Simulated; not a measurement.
# Run report: TiAl₃, single-point calculation

TiAl₃ (P4/mmm, 8 atoms in the cell), computed with DFT LDA, scalar-relativistic, plane waves, PAW, PAW set soft_1, no spin polarisation.

The structure derives from a Materials Project entry. Figures and captions count atoms from 1; the log counts them from 0 in places.

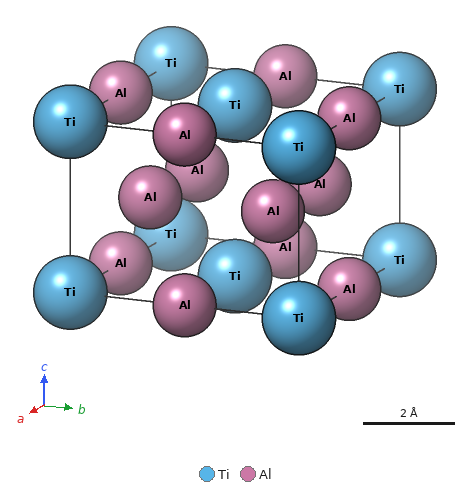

Figure 1. The structure as given in the input (spheres-only view of the cell of the calculation, set on other vectors, seen slightly off an axis).

Results in brief:

| quantity | value |
| --- | --- |
| outcome | converged |
| space group (tolerance 0.01 Å) | P4/mmm (123) |
| electrons treated | 42 |
| free energy | −7980.6715 eV |
| Fermi energy | 10.574 eV |
| gap on the k-point mesh | none (metallic) |
| pressure | 1.58 GPa |
| largest force (length of the vector) | 1.383 eV/Å |
| hardware | 4 threads of Arm Neoverse N1, 98 GiB of memory available, shared host |
| wall time | 17 s (CPU time 66 s) |
| peak memory | 0.65 GiB |

Remarks:

Warnings of the run: the PAW datasets were made with another functional.

Input:
```yaml
crystal:
  lattice:
    - [-3.9105245017, 0.0, 0.0]
    - [0.0, 3.9105245017, 3.9105245017]
    - [0.0, 3.9105245017, -3.9105245017]
  atoms:
    - { symbol: Ti, position: [0.0, 0.5, 0.5] }
    - { symbol: Ti, position: [0.0, 0.0, 0.0] }
    - { symbol: Al, position: [0.5, 0.7315881476, 0.7684118524] }
    - { symbol: Al, position: [0.5, 0.2684118524, 0.2315881476] }
    - { symbol: Al, position: [0.5, 0.7315881476, 0.2315881476] }
    - { symbol: Al, position: [0.5, 0.2684118524, 0.7684118524] }
    - { symbol: Al, position: [0.0, 0.5, 0.0] }
    - { symbol: Al, position: [0.0, 0.0, 0.5] }
basis:
  ecutwfc: 520.0
kpoints:
  mp_grid: { grid: [10, 8, 8] }
hamiltonian:
  xc: lda
  pseudopotentials: { kind: paw, paw: { folder: soft_1 } }
scf:
  occupations: { method: gaussian, width: 0.15 }
output:
  forces: true
  stress: true
  eigenvalues: true
  write_density: true
  write_potential: true
  elf: true
  volumetric_format: npy
```

Command:
```bash
dft run input.yaml --threads 4 --pin off --max-ram 8192MiB --backend cpu --events-out ev --progress --plain --runs-dir out
```

What the program printed:
```
Warning: [file] the record states the generating functional pbe (its physics header spells it `PBE`), which answers neither for hamiltonian.xc's functional nor for the lda family's — results may be inconsistent (PPs are generated against a specific XC)
Warning: [file] the record states the generating functional pbe (its physics header spells it `PBE`), which answers neither for hamiltonian.xc's functional nor for the lda family's — results may be inconsistent (PPs are generated against a specific XC)
Engine: dft, aarch64-unknown-linux-gnu
Pseudopotentials: kind: paw
Pseudopotential: Ti, paw, valence charge 12, recommended cutoff 420 eV (normal), [file]
Pseudopotential: Al, paw, valence charge 3, recommended cutoff 420 eV (normal), [file]
Functional definition: SPW92
  exchange = slater_x
  correlation = pw_c
Crystal: 8 atoms, lattice volume = 119.601 Å³
Basis set: ecut = 520 eV, 3203 PW (Γ)
Bands: 29, of which v1, the nominal top of the filled ones, is band 21 counted from 1 (20 counted from 0)
Symmetry: 16 space group operations
Space group: P4/mmm (ITA 123), of the structure as read, at distance tolerance 4.9e-5 Å
k-points: 90 of 640
Non-local potential: Ti, projectors of the file, l = 0: 3, l = 1: 2, l = 2: 3, l = 3: 1
Non-local potential: Al, projectors of the file, l = 0: 2, l = 1: 2, l = 2: 1
PAW form: soft (Blöchl's): semilocal exchange-correlation on the pseudo side does not see the compensation charge
PAW frozen core: Ti, regenerated for the run's functional, and the local potential with it (the file was generated under x = pbe(κ = 0.804, μ = 0.2195149727645171), c = pbe(β = 0.06672455060314922))
PAW frozen core: Al, regenerated for the run's functional, and the local potential with it (the file was generated under x = pbe(κ = 0.804, μ = 0.2195149727645171), c = pbe(β = 0.06672455060314922))
PAW one-centre angular grid: Ti, 590 points (default); XC on 64 Gauss nodes
PAW one-centre angular grid: Al, 110 points (default); XC on 64 Gauss nodes
Initial density: superposition of atomic densities (chi_scale 0.1, normalization cell, long waves kept (reshape's long-wave potential 0.00 eV rms))
Initial wavefunctions: pseudopotential atomic-orbital guess
Functional: x = slater, c = lda
SCF iter   1: F=—  HF=-7981.602436 eV  |F-HF|=—  |Δ(HF+E_count)|=         —  Δρ=3.14e-2  dr2=1.92e0  ethr=3.10e-3  ⟨swp⟩=6.3  Hψ=11709  notcnv=0
preconditioner: auto → Kerker (q_TF=auto, 2.292 Å⁻¹)  [metal: Δε(μ)=0.002 eV  Ē_g=5.470 eV  σ=0.150 eV  W_gap=0.01  n_scr=30 (ndim 8)  ℏωp=17.3 eV  f_vac=0.000  D(μ)=3.67/eV (n_scr^D=30)]
SCF iter   2: F=—  HF=-7981.028451 eV  |F-HF|=—  |Δ(HF+E_count)|=   5.74e-1  Δρ=1.97e-2  dr2=8.34e-1  ethr=3.10e-3  ⟨swp⟩=2.0  Hψ=3767  notcnv=0  defer=99
SCF iter   3: F=—  HF=-7980.674067 eV  |F-HF|=—  |Δ(HF+E_count)|=   3.54e-1  Δρ=2.25e-3  dr2=5.14e-3  ethr=1.99e-3  ⟨swp⟩=2.1  Hψ=4057  notcnv=0  defer=135
SCF iter   4: F=—  HF=-7980.671606 eV  |F-HF|=—  |Δ(HF+E_count)|=   2.46e-3  Δρ=5.82e-4  dr2=3.34e-4  ethr=1.22e-5  ⟨swp⟩=2.4  Hψ=4441  notcnv=0  defer=131
SCF iter   5: F=—  HF=-7980.671493 eV  |F-HF|=—  |Δ(HF+E_count)|=   1.13e-4  Δρ=1.13e-4  dr2=1.94e-5  ethr=7.95e-7  ⟨swp⟩=2.4  Hψ=3652  notcnv=0  defer=131
SCF iter   6: F=—  HF=-7980.671487 eV  |F-HF|=—  |Δ(HF+E_count)|=   5.67e-6  Δρ=2.09e-5  dr2=5.60e-7  ethr=4.62e-8  ⟨swp⟩=2.2  Hψ=3296  notcnv=0  defer=131
SCF iter   7: F=-7980.671487 eV  HF=-7980.671487 eV  |F-HF|=6.66e-9  |Δ(HF+E_count)|=   7.92e-8  Δρ=3.42e-6  dr2=1.53e-8  ethr=2.38e-10  ⟨swp⟩=13.5  Hψ=16428  notcnv=0
SCF 1 converged in 7 iterations: F = -7980.671487 eV  dr2 = 1.53e-8
  greatest PAW one-centre occupation: 0.998 electrons in one spin orbital (limit 2), on the Ti atom at site 0 (counted from 0), in its partial waves of l = 0
```

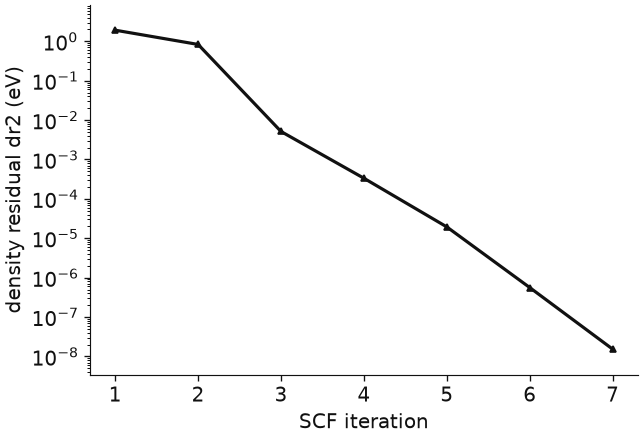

Figure 2. Convergence of the self-consistent field: density residual dr2 against the SCF iteration. The residual falls at every step.

```
SCF converged after 7 iterations
Free energy (F): -7980.671487 eV
Harris-Foulkes:  -7980.671487 eV  (|F-HF|=6.66e-9)
Internal energy: -7980.624220 eV  (E = F + TS)
E sigma→0 (E₀):  -7980.647854 eV
Entropy (-TS):   -0.047267 eV (-5.908 meV/atom)
Fermi energy:    10.573630 eV
--- Per-component energies (eV) ---
  E_band       = -282.232625
  E_kinetic    = 711.315402
  E_local      = -2468.953143  (includes V_loc(G=0)·N_el)
  E_nonlocal   = 199.101553
  E_hartree    = 1063.048938
  E_xc         = -460.536938
  E_vxc        = -474.439378  (∫ρ·V_xc dr)
  E_paw        = -4661.967040  (= ΣΔE_a)
  E_vpaw       = -375.351606  (= ΣTr[D̂ρ^β])
  E_aug_tail   = -0.000047  (compensation charges beyond the density's cutoff)
  E_ewald      = -2363.619145
  E_core_change = 0.986201  (= ΣΔE_core)
  E_smearing   = -0.047267  (= −TS)
  E_closure    = 0.000000  (closes the sum)
  Σ components = -7980.671487   (vs F -7980.671487, Δ=0.00e0)
--- Forces (eV/Å), atoms counted from 1 ---
  atom   1  Ti    -0.00000000     0.00000000     0.00000000
  atom   2  Ti    -0.00000000     0.00000000    -0.00000000
  atom   3  Al    -0.00000000     0.00000000     1.38260375
  atom   4  Al     0.00000000     0.00000000    -1.38260375
  atom   5  Al     0.00000000     1.38260375     0.00000000
  atom   6  Al     0.00000000    -1.38260375     0.00000000
  atom   7  Al    -0.00000000    -0.00000000     0.00000000
  atom   8  Al     0.00000000     0.00000000     0.00000000
  max |Σ_I F_I| component: 1.08e-18 eV/Å
--- Stress (GPa, compression-positive) ---
        0.692180      -0.000000      -0.000000
       -0.000000       2.022211       0.000000
       -0.000000       0.000000       2.022211
  P = ⅓ Tr σ = 1.5789 GPa (15.789 kbar)
--- Band table (eV; the first three rows and the last of 90) ---
  k-point 0: bands = ["-45.6834", "-45.6814", "-22.3278", "-22.3278", "-22.3151", "-22.3118", "-22.3043", "-22.3043", "-0.4665", "3.2214", "4.3959", "4.3959", "5.5225", "7.4300", "7.4455", "8.3049", "8.5002", "8.5002", "9.2840", "9.2840", "10.6118", "10.7441", "10.7732", "10.7732", "11.4962", "11.7653", "11.7876", "11.9197", "14.2453"]
  k-point 1: bands = ["-45.6833", "-45.6814", "-22.3272", "-22.3271", "-22.3150", "-22.3119", "-22.3051", "-22.3050", "-0.3930", "2.8946", "4.3944", "4.4491", "5.9898", "7.0567", "7.2681", "8.2753", "8.3813", "8.9316", "9.2277", "9.3251", "10.6549", "10.7048", "10.8557", "10.8905", "11.3889", "11.7037", "11.9925", "12.1377", "14.1113"]
  k-point 2: bands = ["-45.6831", "-45.6817", "-22.3255", "-22.3251", "-22.3147", "-22.3123", "-22.3074", "-22.3070", "-0.1784", "2.2246", "4.5758", "4.6051", "6.4552", "6.6650", "6.9711", "8.2115", "8.3537", "9.0976", "9.4433", "9.6421", "10.4530", "10.5223", "10.9762", "11.1339", "11.4430", "11.5374", "12.4587", "12.8028", "13.9165"]
  k-point 89: bands = ["-45.6814", "-45.6814", "-22.3365", "-22.3365", "-22.3317", "-22.3219", "-22.3071", "-22.2968", "2.4449", "3.8983", "4.0217", "4.4207", "4.4207", "4.7945", "5.5062", "5.5062", "8.9764", "9.3065", "9.3065", "9.6383", "10.7178", "11.5089", "11.5089", "11.7114", "11.7440", "11.7440", "11.7577", "11.7577", "14.2768"]
```

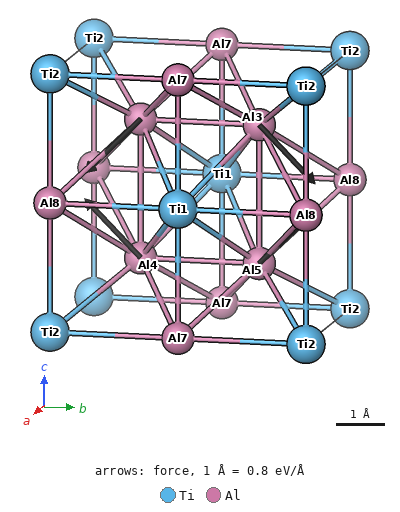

Figure 3. Forces on the atoms as black arrows (ball-and-stick view of the cell of the calculation, seen slightly off an axis; atoms are numbered from 1 in the order of the input). The largest act on Al3, Al4, Al5, Al6 (1.38 eV/Å). The geometry is not a stationary point of this energy.

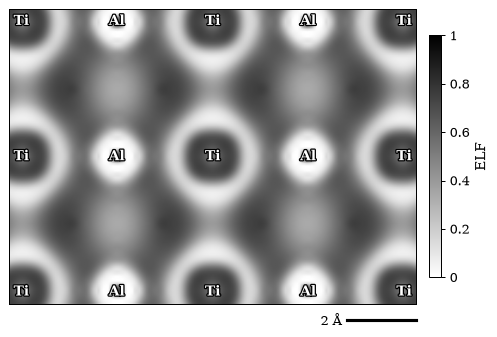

Figure 4. ELF on the (010) plane of the conventional cell. The section cuts through Ti and Al sites. The strong features right at Ti lie inside the PAW spheres (semicore, d or f shells) and say nothing about bonding. In a PAW calculation such maps are meaningful between the atoms, not at the nuclei.

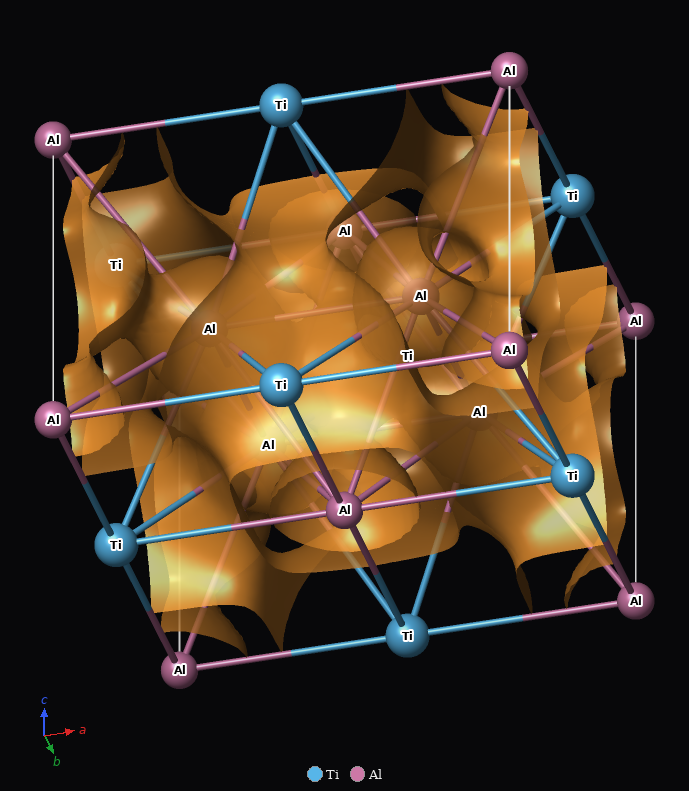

Figure 5. Isosurface of the electron localisation function at 0.5 (orange), seen at an oblique angle. Core shells and regions of very low density are left out. Sticks mark near contacts. The outline is the cell set on symmetry axes. Values along some short contacts: Ti–Al (2.77 Å): the ELF is about 0.35 at the midpoint, as expected for metallic bonding.
